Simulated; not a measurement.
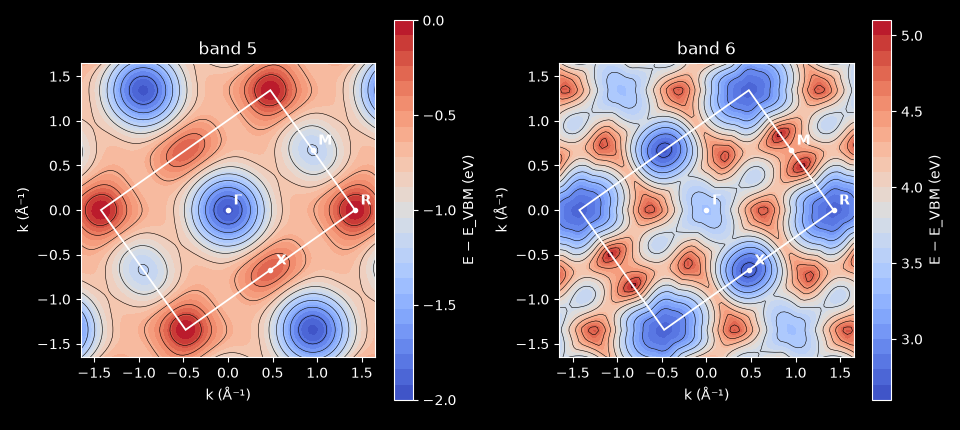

Two bands of CsH (space group Pm-3m, No. 221) over the plane through Γ, R and M: the highest mostly filled and the lowest mostly empty one.

Computed with DFT PBE, scalar-relativistic, plane waves, PAW; levels and slopes on a dense k mesh at the converged density. No spin polarisation. The levels come from a k mesh of 30×30×30 points. Unrelaxed database geometry. The cell comes from a database of computed structures, not from a measurement.

Question: Give both levels and their distance at the named points.

Answer:
```csv
point,lower band (eV),upper band (eV),distance (eV)
Γ,−1.95,3.38,5.33
R,0.00,2.76,2.76
M,−1.22,4.45,5.67
X,−0.24,2.67,2.91
```

Question: Where are the band edges of the whole zone?

Answer: The valence band has one maximum at R, mass 0.48 mₑ in all directions; the conduction band has three equivalent minima at X, principal masses 0.32, 0.41 and 0.41 mₑ. The gap is indirect, 2.67 eV at this level of theory, which underestimates gaps and can reorder valleys that lie close.

Spin-orbit coupling, left out here, can change the gap, its kind, the place of the band edges and the masses, since the compound holds Cs.

Cost: the run behind this (2 atoms in its input) took 22 s on one thread of Arm Neoverse V1, with a peak memory of 0.5 GiB. Command: `dft run input.yaml --threads 1 --pin off --max-ram 3072MiB --backend cpu --events-out ev --progress --plain --runs-dir out`. The host was shared with other jobs. The program was a development build.
